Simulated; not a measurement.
Geometry relaxation of W (part 2 of 2)

The same run, continued: W (slab, 12 atoms in the cell); DFT PBE, scalar-relativistic, plane waves, PAW, no spin polarisation; cutoff 420 eV, 4×4×1 k-mesh, Gaussian smearing of 0.1 eV. The structure derives from an entry of the Crystallography Open Database. The input holds or restrains some coordinates. It belongs to a series of runs on one base structure; here: clean slab, lower planes held.

**Output, continued**
```
E sigma→0 (E₀):  -124605.917015 eV
Entropy (-TS):   -0.064536 eV (-5.378 meV/atom)
Fermi energy:    4.110311 eV
Dipole field:    D = -0.000086 V/Å  (p = -0.000281 e·Å, saw-weighted, corrected)
Work function:   Φ+ = 4.8297 eV   Φ− = 4.8280 eV
Levels:          The Fermi level and band energies are counted from a zero that moves with the ramp; work functions are not
--- Per-component energies (eV) ---
  E_band       = -4030.631469
  E_kinetic    = 5369.182911
  E_local      = -152555.960538  (includes V_loc(G=0)·N_el)
  E_nonlocal   = 15.997212
  E_hartree    = 73740.299135
  E_xc         = -3185.192311
  E_vxc        = -2841.508885  (∫ρ·V_xc dr)
  E_paw        = -102749.794736  (= ΣΔE_a)
  E_vpaw       = -1498.939116  (= ΣTr[D̂ρ^β])
  E_aug_tail   = -0.000726  (compensation charges beyond the density's cutoff)
  E_efield     = 0.000000  (sawtooth field / dipole correction)
  E_vefield    = -0.001034  (∫n·V_field dr)
  E_ewald      = 54759.584306
  E_smearing   = -0.064536  (= −TS)
  E_closure    = -0.000000  (closes the sum)
  Σ components = -124605.949283   (vs F -124605.949283, Δ=0.00e0)
--- Forces (eV/Å), atoms counted from 1 ---
  atom   1  W      0.00000000    -0.00000000     0.00146608
  atom   2  W      0.00000000    -0.00000000     0.00146608
  atom   3  W      0.00000000     0.00000000     0.00146608
  atom   4  W      0.00000000    -0.00000000     0.00146608
  atom   5  W     -0.00000000    -0.00000000     0.00496387
  atom   6  W     -0.00000000    -0.00000000     0.00496387
  atom   7  W      0.00000000    -0.00000000     0.00496387
  atom   8  W     -0.00000000     0.00000000     0.00496387
  atom   9  W      0.00000000    -0.00000000    -0.00640898
  atom  10  W      0.00000000    -0.00000000    -0.00640898
  atom  11  W      0.00000000     0.00000000    -0.00640898
  atom  12  W      0.00000000    -0.00000000    -0.00640898
  max |Σ_I F_I| component: 8.39e-5 eV/Å
--- Band table (eV; the first three rows and the last of 7) ---
  k-point 0: bands = ["-69.9017", "-69.8172", "-69.8172", "-69.7831", "-69.7467", "-69.7254", "-69.6853", "-69.6853", "-69.6848", "-69.6848", "-69.6392", "-69.6262", "-34.7863", "-34.7863", "-34.7414", "-34.6582", "-34.5590", "-34.5590", "-34.3874", "-34.3563", "-34.3333", "-34.3333", "-34.3305", "-34.3143", "-34.1710", "-34.0628", "-34.0628", "-33.9981", "-33.9981", "-33.9915", "-33.9630", "-33.9048", "-33.8747", "-33.8747", "-33.8514", "-33.6477", "-33.6392", "-33.6392", "-33.6243", "-33.6164", "-33.5385", "-33.4771", "-33.4771", "-33.4468", "-33.4090", "-33.4090", "-33.3625", "-33.3622", "-4.5371", "-2.3881", "-1.8156", "-1.5313", "-1.5313", "-1.4720", "-1.2009", "-1.2009", "-0.9293", "-0.8832", "-0.0380", "-0.0380", "0.0162", "0.9126", "0.9622", "0.9622", "1.1527", "1.1527", "1.1899", "1.3644", "1.5305", "1.5305", "2.0816", "2.6408", "2.6408", "2.6795", "2.8844", "3.0958", "3.4873", "3.5793", "4.1010", "4.1478", "4.1478", "4.5234", "4.8571", "4.8912", "5.5422", "5.5422", "5.6705", "5.6705", "5.7432", "5.9690", "6.1667", "6.2008", "6.3451", "6.3451", "6.3560", "6.3560", "6.4214", "6.4547", "6.6355", "6.6828", "6.6828"]
  k-point 1: bands = ["-69.8898", "-69.8301", "-69.8124", "-69.7883", "-69.7377", "-69.7191", "-69.6941", "-69.6905", "-69.6784", "-69.6763", "-69.6459", "-69.6347", "-34.7440", "-34.6770", "-34.6709", "-34.6171", "-34.5234", "-34.5044", "-34.3934", "-34.3746", "-34.3198", "-34.2893", "-34.2381", "-34.2313", "-34.2115", "-34.1120", "-34.0936", "-34.0407", "-33.9854", "-33.9820", "-33.9602", "-33.9031", "-33.8549", "-33.8286", "-33.7812", "-33.7515", "-33.7128", "-33.6932", "-33.6582", "-33.6213", "-33.5779", "-33.5422", "-33.5318", "-33.4966", "-33.4651", "-33.4150", "-33.4116", "-33.4055", "-4.0173", "-1.8989", "-1.7328", "-1.2842", "-1.0617", "-1.0526", "-1.0496", "-0.8375", "-0.6856", "-0.5367", "-0.0728", "0.4919", "0.5480", "1.0001", "1.0886", "1.1770", "1.1850", "1.1890", "1.1950", "1.3098", "1.7467", "1.8661", "2.1016", "2.1145", "2.2483", "2.2672", "2.7386", "2.9938", "3.3491", "3.4826", "3.4958", "3.5996", "3.8527", "4.0379", "4.0752", "4.2018", "4.3490", "4.8196", "4.8424", "5.1833", "5.6019", "5.7842", "5.7950", "5.8123", "6.1045", "6.1370", "6.2073", "6.3000", "6.3823", "6.4700", "6.5056", "6.6049", "6.6737"]
  k-point 2: bands = ["-69.8604", "-69.8604", "-69.8005", "-69.8005", "-69.7160", "-69.7160", "-69.7044", "-69.7044", "-69.6621", "-69.6621", "-69.6554", "-69.6554", "-34.6508", "-34.6508", "-34.5227", "-34.5227", "-34.4414", "-34.4414", "-34.4286", "-34.4286", "-34.3561", "-34.3561", "-34.1634", "-34.1634", "-34.1307", "-34.1307", "-33.9823", "-33.9823", "-33.9597", "-33.9597", "-33.8939", "-33.8939", "-33.8904", "-33.8904", "-33.8790", "-33.8790", "-33.7505", "-33.7505", "-33.6797", "-33.6797", "-33.6414", "-33.6414", "-33.6140", "-33.6140", "-33.4390", "-33.4390", "-33.4222", "-33.4222", "-2.7641", "-2.7641", "-1.0659", "-1.0659", "-0.3626", "-0.3626", "-0.2743", "-0.2743", "-0.2677", "-0.2677", "0.1160", "0.1160", "0.9325", "0.9325", "1.1344", "1.1344", "1.1424", "1.1424", "1.6798", "1.6798", "1.7384", "1.7384", "2.0529", "2.0529", "2.4394", "2.4394", "2.7286", "2.7286", "2.8146", "2.8146", "3.0345", "3.0345", "3.3308", "3.3308", "3.4037", "3.4037", "4.4504", "4.4504", "4.7325", "4.7325", "4.8184", "4.8184", "5.1535", "5.1535", "5.7795", "5.7795", "5.9911", "5.9911", "6.1750", "6.1750", "6.2493", "6.2493", "6.4837"]
  k-point 6: bands = ["-69.8425", "-69.8425", "-69.8177", "-69.8177", "-69.6932", "-69.6932", "-69.6852", "-69.6852", "-69.6846", "-69.6846", "-69.6761", "-69.6761", "-34.5395", "-34.5395", "-34.5046", "-34.5046", "-34.3856", "-34.3856", "-34.2445", "-34.2445", "-34.1685", "-34.1685", "-34.1351", "-34.1351", "-34.0568", "-34.0568", "-34.0268", "-34.0268", "-33.9609", "-33.9609", "-33.8990", "-33.8990", "-33.8718", "-33.8718", "-33.8657", "-33.8657", "-33.8475", "-33.8475", "-33.7644", "-33.7644", "-33.7548", "-33.7548", "-33.6529", "-33.6529", "-33.6151", "-33.6151", "-33.6145", "-33.6145", "-2.1979", "-2.1979", "-0.6939", "-0.6939", "-0.3754", "-0.3754", "-0.1334", "-0.1334", "0.2250", "0.2250", "0.9933", "0.9933", "1.1267", "1.1267", "1.2908", "1.2908", "1.3885", "1.3885", "1.6989", "1.6989", "2.2712", "2.2712", "2.4131", "2.4131", "2.5622", "2.5622", "2.8692", "2.8692", "3.1818", "3.1818", "3.1984", "3.1984", "3.2132", "3.2132", "3.5172", "3.5172", "3.6170", "3.6170", "4.0111", "4.0111", "4.7097", "4.7097", "4.9376", "4.9376", "5.1308", "5.1308", "5.2209", "5.2209", "5.4162", "5.4162", "5.6066", "5.6066", "5.8717"]
--- Relaxed structure (4 steps of the walk, 4 accepted, 0 SCFs on fresh bases) ---
  F+E_penalty+E_count = -124605.94928263 eV   max|allowed force component| = 6.409e-3 eV/Å
  atoms:
    - { symbol: W, position: [0.25, 0.24999999999999997, 0.3902014216] }
    - { symbol: W, position: [0.25000000000000006, 0.75, 0.3902014216] }
    - { symbol: W, position: [0.7499999999999999, 0.24999999999999997, 0.3902014216] }
    - { symbol: W, position: [0.75, 0.7499999999999999, 0.3902014216] }
    - { symbol: W, position: [0.5, 0.49999999999999994, 0.49651736434862015] }
    - { symbol: W, position: [0.5, 0.0, 0.49651736434862015] }
    - { symbol: W, position: [2.7755575615628914e-17, 0.5, 0.49651736434862015] }
    - { symbol: W, position: [-3.9103591742645396e-35, 9.731924738146092e-36, 0.49651736434862015] }
    - { symbol: W, position: [0.75, 0.7499999999999999, 0.6028629260471882] }
    - { symbol: W, position: [0.7499999999999999, 0.24999999999999997, 0.6028629260471882] }
    - { symbol: W, position: [0.25000000000000006, 0.75, 0.6028629260471882] }
    - { symbol: W, position: [0.25, 0.24999999999999997, 0.6028629260471882] }
```

**Trajectory as extended XYZ (Å, eV, eV/Å), 4 frames, from step=1 to step=4**
```
12
Lattice="5.5141 0.0000 0.0000 -1.8380 5.1987 0.0000 0.0000 0.0000 20.5022" Properties=species:S:1:pos:R:3:forces:R:3 step=1 energy=-124605.76644
W     0.9190    1.2997    8.0000    0.0000   0.0000   0.6240
W     0.0000    3.8990    8.0000    0.0000   0.0000   0.6240
W     3.6761    1.2997    8.0000    0.0000   0.0000   0.6240
W     2.7570    3.8990    8.0000    0.0000   0.0000   0.6240
W     1.8380    2.5994   10.2511    0.0000   0.0000   0.0000
W     2.7570    0.0000   10.2511    0.0000   0.0000   0.0000
W    -0.9190    2.5994   10.2511    0.0000   0.0000   0.0000
W     0.0000    0.0000   10.2511    0.0000   0.0000   0.0000
W     2.7570    3.8990   12.5022    0.0000   0.0000  -0.6240
W     3.6761    1.2997   12.5022    0.0000   0.0000  -0.6240
W     0.0000    3.8990   12.5022    0.0000   0.0000  -0.6240
W     0.9190    1.2997   12.5022    0.0000   0.0000  -0.6240
12
Lattice="5.5141 0.0000 0.0000 -1.8380 5.1987 0.0000 0.0000 0.0000 20.5022" Properties=species:S:1:pos:R:3:forces:R:3 step=2 energy=-124605.89668
W     0.9190    1.2997    8.0000    0.0000   0.0000  -0.0565
W     0.0000    3.8990    8.0000    0.0000   0.0000  -0.0565
W     3.6761    1.2997    8.0000    0.0000   0.0000  -0.0565
W     2.7570    3.8990    8.0000    0.0000   0.0000  -0.0565
W     1.8380    2.5994   10.1776    0.0000   0.0000  -0.4453
W     2.7570    0.0000   10.1776    0.0000   0.0000  -0.4453
W    -0.9190    2.5994   10.1776    0.0000   0.0000  -0.4453
W     0.0000    0.0000   10.1776    0.0000   0.0000  -0.4453
W     2.7570    3.8990   12.3038    0.0000   0.0000   0.5017
W     3.6761    1.2997   12.3038    0.0000   0.0000   0.5017
W     0.0000    3.8990   12.3038    0.0000   0.0000   0.5017
W     0.9190    1.2997   12.3038    0.0000   0.0000   0.5017
12
Lattice="5.5141 0.0000 0.0000 -1.8380 5.1987 0.0000 0.0000 0.0000 20.5022" Properties=species:S:1:pos:R:3:forces:R:3 step=3 energy=-124605.94820
W     0.9190    1.2997    8.0000    0.0000   0.0000   0.0134
W     0.0000    3.8990    8.0000    0.0000   0.0000   0.0134
W     3.6761    1.2997    8.0000    0.0000   0.0000   0.0134
W     2.7570    3.8990    8.0000    0.0000   0.0000   0.0134
W     1.8380    2.5994   10.1817    0.0000   0.0000  -0.0803
W     2.7570    0.0000   10.1817    0.0000   0.0000  -0.0803
W    -0.9190    2.5994   10.1817    0.0000   0.0000  -0.0803
W     0.0000    0.0000   10.1817    0.0000   0.0000  -0.0803
W     2.7570    3.8990   12.3536    0.0000   0.0000   0.0672
W     3.6761    1.2997   12.3536    0.0000   0.0000   0.0672
W     0.0000    3.8990   12.3536    0.0000   0.0000   0.0672
W     0.9190    1.2997   12.3536    0.0000   0.0000   0.0672
12
Lattice="5.5141 0.0000 0.0000 -1.8380 5.1987 0.0000 0.0000 0.0000 20.5022" Properties=species:S:1:pos:R:3:forces:R:3 step=4 energy=-124605.94928
W     0.9190    1.2997    8.0000    0.0000   0.0000   0.0015
W     0.0000    3.8990    8.0000    0.0000   0.0000   0.0015
W     3.6761    1.2997    8.0000    0.0000   0.0000   0.0015
W     2.7570    3.8990    8.0000    0.0000   0.0000   0.0015
W     1.8380    2.5994   10.1797    0.0000   0.0000   0.0050
W     2.7570    0.0000   10.1797    0.0000   0.0000   0.0050
W    -0.9190    2.5994   10.1797    0.0000   0.0000   0.0050
W     0.0000    0.0000   10.1797    0.0000   0.0000   0.0050
W     2.7570    3.8990   12.3600    0.0000   0.0000  -0.0064
W     3.6761    1.2997   12.3600    0.0000   0.0000  -0.0064
W     0.0000    3.8990   12.3600    0.0000   0.0000  -0.0064
W     0.9190    1.2997   12.3600    0.0000   0.0000  -0.0064
```

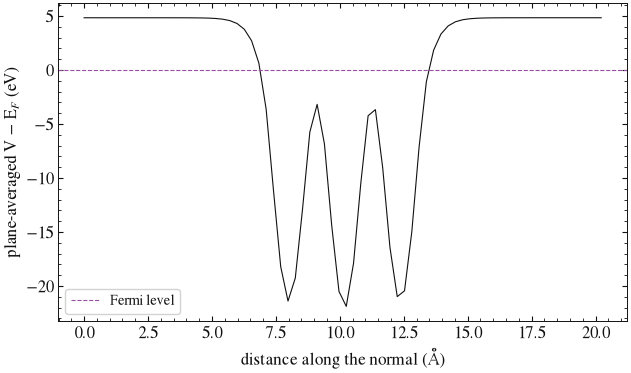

*Plane average of the electrostatic potential energy of an electron across the cell, from the Fermi level.*

The vacuum level lies 4.83 eV above the Fermi level.

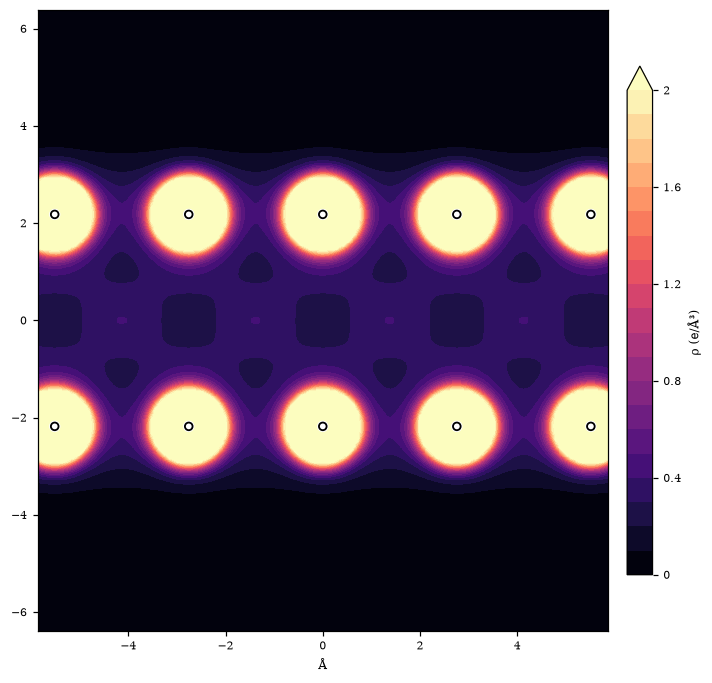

*Valence electron density on the (100) plane of the calculation cell, a cut from vacuum to vacuum. Circles mark the nuclei in the plane (W).*

The section cuts through W sites. W–W (2.76 Å): ρ is about 0.42 e/Å³ halfway. The density dies away to nearly zero in the vacuum. The fields are those of the smooth PAW valence density.

This output came from the following input.

**Input file**
```yaml
crystal:
  lattice:
    - [5.5140853216, 0.0, 0.0]
    - [-1.8380284405, 5.1987294973, 0.0]
    - [0.0, 0.0, 20.502231812]
  atoms:
    - { symbol: W, position: [0.25, 0.25, 0.3902014216] }
    - { symbol: W, position: [0.25, 0.75, 0.3902014216] }
    - { symbol: W, position: [0.75, 0.25, 0.3902014216] }
    - { symbol: W, position: [0.75, 0.75, 0.3902014216] }
    - { symbol: W, position: [0.5, 0.5, 0.5] }
    - { symbol: W, position: [0.5, 0.0, 0.5] }
    - { symbol: W, position: [0.0, 0.5, 0.5] }
    - { symbol: W, position: [0.0, 0.0, 0.5] }
    - { symbol: W, position: [0.75, 0.75, 0.6097985784] }
    - { symbol: W, position: [0.75, 0.25, 0.6097985784] }
    - { symbol: W, position: [0.25, 0.75, 0.6097985784] }
    - { symbol: W, position: [0.25, 0.25, 0.6097985784] }
basis:
  ecutwfc: 420
kpoints:
  mp_grid: { grid: [4, 4, 1] }
hamiltonian:
  xc: pbe
scf:
  occupations: { method: gaussian, width: 0.1 }
output:
  forces: true
  eigenvalues: true
  write_density: true
  write_potential: true
  elf: true
  volumetric_format: npy
relax:
  adjacent_minimum: "off"
  f_tol: 0.03
  max_steps: 70
  constraints: [{ sites: [0, 1, 2, 3] }]
efield:
  axis: 3
  dipole_correction: true
  ramp_width: 0.04
```

Command:
```bash
dft run input.yaml --threads 4 --pin off --max-ram 10240MiB --backend cpu --events-out ev --progress --plain --runs-dir out
```

**Key numbers**

- outcome: converged under the restraints of the input
- electrons treated: 168
- free energy: −124605.9493 eV
- work function, top face: 4.83 eV
- work function, bottom face: 4.83 eV
- Fermi energy: 4.110 eV
- gap on the k-point mesh: none (metallic)
- final volume: 587.72 Å³
- work function (upper face): 4.83 eV
- largest force (length of the vector) at the end, held atoms and coordinates included: 0.006 eV/Å
- hardware: 4 threads of AMD EPYC (Zen 5), 32 GiB of memory available, shared host
- wall time: 16 s (CPU time 61 s)
- peak memory: 1.5 GiB

The program warns: the exchange-correlation potential is rough where the density is thin. Spin–orbit coupling is left out, which matters for W.
